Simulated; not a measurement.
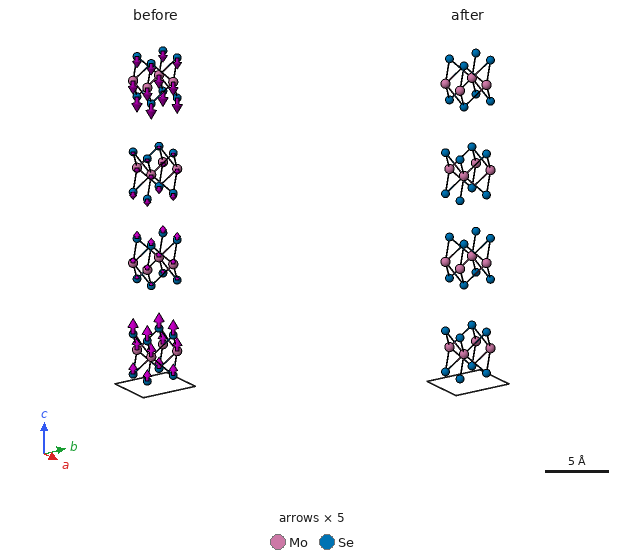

The structure of crystalline MoSe2 (set up in P-3m1) before (left) and after (right) a relaxation, at one scale. The purple arrows give the displacements (the part carried along by the change of the cell is left out), 5 times their true length.

Style: ball-and-stick. Shown: the 2 × 2 repeat of the cell, outlined in the plane, without the vacuum, slightly off an axis.

Case: volume × 0.94, shape and atoms relaxed.

Theory: DFT PBE, scalar-relativistic, plane waves, PAW.

Input
```yaml
crystal:
  lattice:
    - [3.2530988593, 0.0, 0.0]
    - [-1.6265494297, 2.8172662532, 0.0]
    - [0.0, 0.0, 37.9750083552]
  atoms:
    - { symbol: Mo, position: [0.6666666667, 0.3333333333, 0.9027233745] }
    - { symbol: Mo, position: [0.6666666667, 0.3333333333, 0.2922562649] }
    - { symbol: Mo, position: [0.3333333333, 0.6666666667, 0.7077437351] }
    - { symbol: Mo, position: [0.3333333333, 0.6666666667, 0.0972766255] }
    - { symbol: Se, position: [0.3333333333, 0.6666666667, 0.9457726957] }
    - { symbol: Se, position: [0.3333333333, 0.6666666667, 0.3353011682] }
    - { symbol: Se, position: [0.6666666667, 0.3333333333, 0.7507950605] }
    - { symbol: Se, position: [0.6666666667, 0.3333333333, 0.1403258629] }
    - { symbol: Se, position: [0.3333333333, 0.6666666667, 0.8596741371] }
    - { symbol: Se, position: [0.3333333333, 0.6666666667, 0.2492049395] }
    - { symbol: Se, position: [0.6666666667, 0.3333333333, 0.6646988318] }
    - { symbol: Se, position: [0.6666666667, 0.3333333333, 0.0542273043] }
basis:
  ecutwfc: 420
kpoints:
  mp_grid: { grid: [12, 12, 1] }
hamiltonian:
  xc: pbe
scf:
  occupations: { method: gaussian, width: 0.02 }
output:
  forces: true
  stress: true
  eigenvalues: true
relax:
  adjacent_minimum: "off"
  f_tol: 0.01
  max_steps: 30
  cell: { stress_tol: 0.1, fix: [volume] }
```

Launched with:
```bash
dft run input.yaml --threads 2 --pin off --max-ram 5120MiB --backend cpu --events-out ev --progress --plain --runs-dir out
```

Question: Summarise the run.

Answer: The run was cut off at its time limit before it had confirmed the relaxation, so the last structure need not be the relaxed one. The largest moves relative to the cell and the layer's centre, 0.27 Å, are those of Se7 and Se10. Se10 goes along the normal (−c). By element the largest moves are Se 0.27 Å, Mo 0.23 Å. In the plane the drawn cell goes a 6.506 → 6.643 Å (+2.1 %), b 6.506 → 6.643 Å (+2.1 %). Some distances before and after: Mo1–Se5 2.490 → 2.542 Å. The space group stays P-3m1 (No. 164). After 5 geometry steps the energy has fallen by 30.5 meV per atom. The largest force component goes from 1 to 0.016 eV/Å. Cost: 4.5 min on 2 threads of Intel(R) Xeon(R) Processor @ 2.70GHz, on a shared host, peak memory 1.1 GiB.
